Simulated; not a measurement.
# Two runs on NiSi

System: NiSi (Pmmn, 4 atoms in the cell).
Method of run A: DFT, LDA, all-electron LAPW, scalar-relativistic, spin-polarised.

The structure derives from an entry of the Crystallography Open Database. Text and figures count atoms from 1; the logs count them from 0 in places.

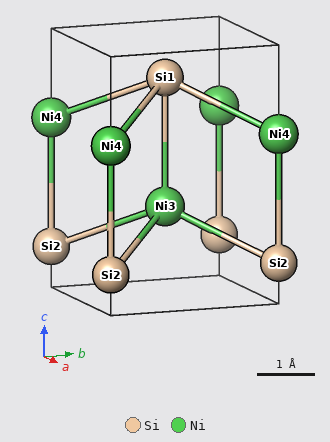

Fig. 1: The structure (ball-and-stick view of the cell of the calculation, seen slightly off an axis; atoms are numbered from 1 in the order of the input). Near neighbours in the crystal (not all of them lie inside the picture): Si has 6 Ni at 2.34 to 2.36 Å; Ni has 6 Si at 2.34 to 2.36 Å.

Input, run A:
```yaml
crystal:
  lattice:
    - [2.9660876, 0.0, 0.0]
    - [0.0, 3.20803, 0.0]
    - [0.0, 0.0, 4.69776]
  atoms:
    - { symbol: Si, position: [0.5, 0.5, 0.8423] }
    - { symbol: Si, position: [0.0, 0.0, 0.1577] }
    - { symbol: Ni, position: [0.5, 0.5, 0.34422], spin: 1.5 }
    - { symbol: Ni, position: [0.0, 0.0, 0.65578], spin: 1.5 }
magnetization:
  spin_polarized: true
kpoints:
  mp_grid: { grid: [11, 10, 7] }
  band_path:
    path:
      - [0.0, 0.0, 0.0]
      - [0.5, 0.0, 0.0]
      - [0.5, 0.5, 0.0]
      - [0.0, 0.5, 0.0]
      - [0.0, 0.0, 0.0]
      - [0.0, 0.0, 0.5]
      - [0.5, 0.0, 0.5]
      - [0.5, 0.5, 0.5]
      - [0.0, 0.5, 0.5]
    npoints: 5
scf:
  occupations: { method: fermi_dirac, width: 0.05 }
hamiltonian:
  xc: lda
  pseudopotentials: { kind: all_electron, lapw: { basis_error: 0.001 } }
output:
  forces: true
  stress: true
  eigenvalues: true
```

Command:
```bash
dft run input.yaml --threads 1 --pin off --max-ram 6144MiB --backend cpu --events-out ev --progress --plain --runs-dir out
```

Hardware: 1 thread of Intel Xeon (Sapphire Rapids), 64 GiB of memory available, shared host.

Output, shortened to warnings, some set-up lines, iterations and results (run A):
```
WARN: the starting moments were not kept: the SCF closed with an absolute magnetisation of 2.8e-7 μB, where they sum to 3 μB in size (2 sites). That is at most 0.1 of that sum. Measured as dr2_m measures the in/out step, that magnetisation stands 3.5e-15 eV from none, at or under the dr2_threshold of 1.0e-7 eV: it is no larger than a step whose dr2_m would equal this threshold. The system may …
Basis set: ecut = 294.1862841834433 eV, 501 PW (Γ), exchange–correlation at level 2
Symmetry: 8 space group operations
k-points: 144 of 770
Initial density: superposition of atomic densities (chi_scale 0.1, normalization cell)
[...]
SCF iter   1: F=—  HF=-98366.579039 eV  |F-HF|=—  |Δ(HF+E_count)|=         —  Δρ=6.15e-2 (↑3.98e-2 ↓6.15e-2)  dr2=1.22e0  dr2_m=9.26e-1  M=0.172 μB ∫|m|=0.333 μB  β_m=0.30  …
SCF iter   2: F=—  HF=-98366.268922 eV  |F-HF|=—  |Δ(HF+E_count)|=   3.10e-1  Δρ=4.25e-2 (↑3.04e-2 ↓4.25e-2)  dr2=5.00e-1  dr2_m=4.82e-1  M=0.120 μB ∫|m|=0.260 μB  β_m=0.65  …
SCF iter   3: F=—  HF=-98367.712636 eV  |F-HF|=—  |Δ(HF+E_count)|=    1.44e0  Δρ=2.29e-2 (↑1.81e-2 ↓2.29e-2)  dr2=1.42e0  dr2_m=3.51e-3  M=0.016 μB ∫|m|=0.053 μB  β_m=0.46  …
SCF iter   4: F=—  HF=-98365.807987 eV  |F-HF|=—  |Δ(HF+E_count)|=    1.90e0  Δρ=2.82e-3 (↑2.82e-3 ↓2.43e-3)  dr2=1.37e-2  dr2_m=2.53e-4  M=0.005 μB ∫|m|=0.037 μB  β_m=0.73  …
SCF iter   5: F=—  HF=-98365.812005 eV  |F-HF|=—  |Δ(HF+E_count)|=         —  Δρ=1.54e-3 (↑1.54e-3 ↓1.48e-3)  dr2=6.44e-3  dr2_m=1.45e-5  M=0.002 μB ∫|m|=0.016 μB  β_m=0.86  …
SCF iter   6: F=—  HF=-98365.811334 eV  |F-HF|=—  |Δ(HF+E_count)|=   6.70e-4  Δρ=5.77e-4 (↑5.77e-4 ↓5.47e-4)  dr2=1.38e-3  dr2_m=3.30e-7  M=-0.000 μB ∫|m|=0.000 μB  β_m=0.84  …
SCF iter   7: F=—  HF=-98365.810949 eV  |F-HF|=—  |Δ(HF+E_count)|=   3.85e-4  Δρ=1.64e-4 (↑1.64e-4 ↓1.37e-4)  dr2=1.07e-4  dr2_m=1.33e-7  M=-0.000 μB ∫|m|=0.001 μB  β_m=0.83  …
SCF iter   8: F=—  HF=-98365.810916 eV  |F-HF|=—  |Δ(HF+E_count)|=   3.31e-5  Δρ=3.87e-5 (↑3.87e-5 ↓3.56e-5)  dr2=3.19e-6  dr2_m=2.51e-8  M=-0.000 μB ∫|m|=0.001 μB  β_m=0.91  …
SCF iter   9: F=—  HF=-98365.810916 eV  |F-HF|=—  |Δ(HF+E_count)|=   3.58e-7  Δρ=9.47e-6 (↑9.47e-6 ↓9.20e-6)  dr2=2.22e-7  dr2_m=3.93e-10  M=0.000 μB ∫|m|=0.000 μB  β_m=0.92  …
SCF iter  10: F=—  HF=-98365.810916 eV  |F-HF|=—  |Δ(HF+E_count)|=   5.41e-8  Δρ=2.63e-6 (↑2.62e-6 ↓2.63e-6)  dr2=1.98e-8  dr2_m=6.17e-11  M=0.000 μB ∫|m|=0.000 μB  β_m=0.96  …
SCF iter  11: F=—  HF=-98365.810916 eV  |F-HF|=—  |Δ(HF+E_count)|=   3.89e-9  Δρ=5.72e-7 (↑5.72e-7 ↓5.62e-7)  dr2=1.50e-9  dr2_m=7.19e-12  M=0.000 μB ∫|m|=0.000 μB  β_m=0.98  …
SCF iter  12: F=-98365.810916 eV  HF=-98365.810916 eV  |F-HF|=1.75e-10  |Δ(HF+E_count)|=  1.60e-10  Δρ=1.96e-7 (↑1.96e-7 ↓1.90e-7)  dr2=7.36e-11  dr2_m=8.70e-14  M=-0.000 μB …
SCF 1 converged in 12 iterations: F = -98365.810916 eV  dr2 = 7.36e-11
WARN: the starting moments were not kept: the SCF closed with an absolute magnetisation of 2.8e-7 μB, where they sum to 3 μB in size (2 sites). That is at most 0.1 of that sum. Measured as dr2_m measures the in/out step, that magnetisation stands 3.5e-15 eV from none, at or under the dr2_threshold …
NSCF: frozen V_eff on 41 k-points
SCF converged after 12 iterations
Magnetization: -0.0000 μB (30.0000 up, 30.0000 down)
Absolute magnetization: 0.0000 μB (∫|ρ↑−ρ↓|)
Spin contamination: 0.0000 ħ² per cell (⟨S²⟩ above its minimum at these occupations)
Per-site moments (μB) at R_I (Å): [(-2.6688985244049945e-8, 1.0664902702791255), (-2.6688985244049945e-8, 1.0664902702791255), (-2.9588349548248516e-9, 1.273369995654239), (-2.9588349548248516e-9, 1.273369995654239)]
Free energy (F): -98365.810916 eV
Harris-Foulkes:  -98365.810916 eV  (|F-HF|=1.75e-10)
Internal energy: -98365.800969 eV  (E = F + TS)
E sigma→0 (E₀):  -98365.805942 eV
Entropy (-TS):   -0.009947 eV (-2.487 meV/atom)
Fermi energy:    17.373320 eV
--- Per-component energies (eV) ---
  E_band       = -1882.924592
  E_kinetic    = 99679.680001
  E_xc         = -4413.040278
  E_electrostatic = -193632.440692  (all electrons and nuclei)
  E_smearing   = -0.009947  (= −TS)
  E_closure    = 0.000000  (closes the sum)
[...]
```

For run B the input was changed thus:
```diff
-    - [2.9660876, 0.0, 0.0]
-    - [0.0, 3.20803, 0.0]
+    - [3.1174186, 0.0, 0.0]
+    - [0.0, 3.371705, 0.0]
```

How does run B compare with run A?

With the same functional and potentials, run B lies 77.2 meV per atom higher. The pressure goes from −3.28 to −17.31 GPa. The largest force goes from 0.149 to 0.234 eV/Å. The volume per atom goes from 11.18 to 12.34 Å³. The number of SCF iterations is the same. The plane waves at Γ go from 501 to 573.

Output, shortened to warnings, some set-up lines, iterations and results (run B):
```
WARN: the starting moments were not kept: the SCF closed with an absolute magnetisation of 1.0e-6 μB, where they sum to 3 μB in size (2 sites). That is at most 0.1 of that sum. Measured as dr2_m measures the in/out step, that magnetisation stands 3.2e-14 eV from none, at or under the dr2_threshold of 1.0e-7 eV: it is no larger than a step whose dr2_m would equal this threshold. The system may …
Basis set: ecut = 294.18537300488947 eV, 573 PW (Γ), exchange–correlation at level 2
Symmetry: 8 space group operations
k-points: 144 of 770
Initial density: superposition of atomic densities (chi_scale 0.1, normalization cell)
[...]
SCF iter   1: F=—  HF=-98366.187544 eV  |F-HF|=—  |Δ(HF+E_count)|=         —  Δρ=5.88e-2 (↑3.67e-2 ↓5.88e-2)  dr2=1.40e0  dr2_m=8.98e-1  M=0.208 μB ∫|m|=0.362 μB  β_m=0.30  …
SCF iter   2: F=—  HF=-98365.960799 eV  |F-HF|=—  |Δ(HF+E_count)|=   2.27e-1  Δρ=4.00e-2 (↑2.89e-2 ↓4.00e-2)  dr2=5.20e-1  dr2_m=4.72e-1  M=0.146 μB ∫|m|=0.287 μB  β_m=0.63  …
SCF iter   3: F=—  HF=-98367.874686 eV  |F-HF|=—  |Δ(HF+E_count)|=    1.91e0  Δρ=2.66e-2 (↑1.96e-2 ↓2.66e-2)  dr2=1.96e0  dr2_m=8.40e-3  M=0.025 μB ∫|m|=0.070 μB  β_m=0.45  …
SCF iter   4: F=—  HF=-98365.498250 eV  |F-HF|=—  |Δ(HF+E_count)|=    2.38e0  Δρ=2.72e-3 (↑2.72e-3 ↓2.33e-3)  dr2=1.33e-2  dr2_m=2.91e-4  M=0.006 μB ∫|m|=0.043 μB  β_m=0.73  …
SCF iter   5: F=—  HF=-98365.503114 eV  |F-HF|=—  |Δ(HF+E_count)|=         —  Δρ=1.47e-3 (↑1.47e-3 ↓1.41e-3)  dr2=6.75e-3  dr2_m=1.62e-5  M=0.003 μB ∫|m|=0.019 μB  β_m=0.86  …
SCF iter   6: F=—  HF=-98365.502509 eV  |F-HF|=—  |Δ(HF+E_count)|=   6.05e-4  Δρ=5.30e-4 (↑5.30e-4 ↓5.03e-4)  dr2=1.31e-3  dr2_m=3.56e-7  M=-0.000 μB ∫|m|=0.000 μB  β_m=0.84  …
SCF iter   7: F=—  HF=-98365.502148 eV  |F-HF|=—  |Δ(HF+E_count)|=   3.61e-4  Δρ=1.49e-4 (↑1.49e-4 ↓1.24e-4)  dr2=9.75e-5  dr2_m=1.60e-7  M=-0.000 μB ∫|m|=0.002 μB  β_m=0.84  …
SCF iter   8: F=—  HF=-98365.502122 eV  |F-HF|=—  |Δ(HF+E_count)|=   2.68e-5  Δρ=3.60e-5 (↑3.60e-5 ↓3.38e-5)  dr2=3.19e-6  dr2_m=2.64e-8  M=-0.000 μB ∫|m|=0.001 μB  β_m=0.91  …
SCF iter   9: F=—  HF=-98365.502121 eV  |F-HF|=—  |Δ(HF+E_count)|=   5.55e-7  Δρ=9.53e-6 (↑9.53e-6 ↓9.21e-6)  dr2=2.46e-7  dr2_m=5.79e-10  M=0.000 μB ∫|m|=0.000 μB  β_m=0.92  …
SCF iter  10: F=—  HF=-98365.502121 eV  |F-HF|=—  |Δ(HF+E_count)|=   5.41e-8  Δρ=2.90e-6 (↑2.90e-6 ↓2.75e-6)  dr2=2.27e-8  dr2_m=8.11e-11  M=0.000 μB ∫|m|=0.000 μB  β_m=0.96  …
SCF iter  11: F=—  HF=-98365.502121 eV  |F-HF|=—  |Δ(HF+E_count)|=   4.66e-9  Δρ=5.88e-7 (↑5.88e-7 ↓5.44e-7)  dr2=1.32e-9  dr2_m=8.08e-12  M=-0.000 μB ∫|m|=0.000 μB  β_m=0.98 …
SCF iter  12: F=-98365.502121 eV  HF=-98365.502121 eV  |F-HF|=1.31e-10  |Δ(HF+E_count)|=  4.37e-11  Δρ=2.12e-7 (↑2.12e-7 ↓1.95e-7)  dr2=8.81e-11  dr2_m=2.26e-13  M=-0.000 μB …
SCF 1 converged in 12 iterations: F = -98365.502121 eV  dr2 = 8.81e-11
WARN: the starting moments were not kept: the SCF closed with an absolute magnetisation of 1.0e-6 μB, where they sum to 3 μB in size (2 sites). That is at most 0.1 of that sum. Measured as dr2_m measures the in/out step, that magnetisation stands 3.2e-14 eV from none, at or under the dr2_threshold …
NSCF: frozen V_eff on 41 k-points
SCF converged after 12 iterations
Magnetization: -0.0000 μB (30.0000 up, 30.0000 down)
Absolute magnetization: 0.0000 μB (∫|ρ↑−ρ↓|)
Spin contamination: 0.0000 ħ² per cell (⟨S²⟩ above its minimum at these occupations)
Per-site moments (μB) at R_I (Å): [(-7.587509998074893e-8, 1.0664914348958139), (-7.587509998074893e-8, 1.0664914348958139), (1.7718434897062707e-7, 1.2733688310375504), (1.7718434897062707e-7, 1.2733688310375504)]
Free energy (F): -98365.502121 eV
Harris-Foulkes:  -98365.502121 eV  (|F-HF|=1.31e-10)
Internal energy: -98365.489642 eV  (E = F + TS)
E sigma→0 (E₀):  -98365.495882 eV
Entropy (-TS):   -0.012479 eV (-3.120 meV/atom)
Fermi energy:    15.285054 eV
--- Per-component energies (eV) ---
  E_band       = -1991.217103
  E_kinetic    = 99666.237753
  E_xc         = -4408.883403
  E_electrostatic = -193622.843993  (all electrons and nuclei)
  E_smearing   = -0.012479  (= −TS)
  E_closure    = 0.000000  (closes the sum)
[...]
```

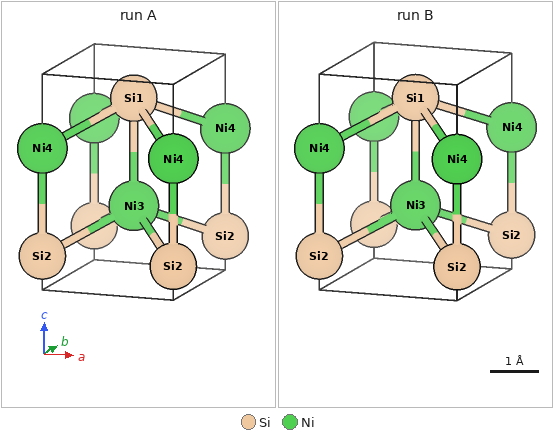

Fig. 2: The two input geometries at one scale (ball-and-stick view of the cell of the calculation, seen slightly off an axis). The atoms keep their places relative to the cell (all moves are under 0.005 Å). The volume changes by +10.5 %, with a 2.966 → 3.117 Å (+5.1 %), b 3.208 → 3.372 Å (+5.1 %), c stays at 4.698 Å. Among the contacts that change: Si1–Ni4 2.354 → 2.458 Å.

The two runs side by side:

```tsv
quantity	run A	run B
outcome	converged	converged
free energy per atom (eV)	−24591.4527	−24591.3755
energy per atom, smearing taken to zero (eV)	−24591.4515	−24591.3740
net moment of the cell (μB)	0.00	0.00
absolute moment of the cell (μB)	0.00	0.00
pressure (GPa)	−3.28	−17.31
volume per atom (Å³)	11.18	12.34
largest force (eV/Å)	0.149	0.234
SCF iterations	12	12
irreducible k-points	144	144
plane waves at Γ	501	573
wall time (shared host)	2.4 min	2.2 min
```

For both runs: Warnings: starting moments were lost or changed. For run B: The cell is under a tension of 17.3 GPa at this level, so it is not at its volume of zero pressure.
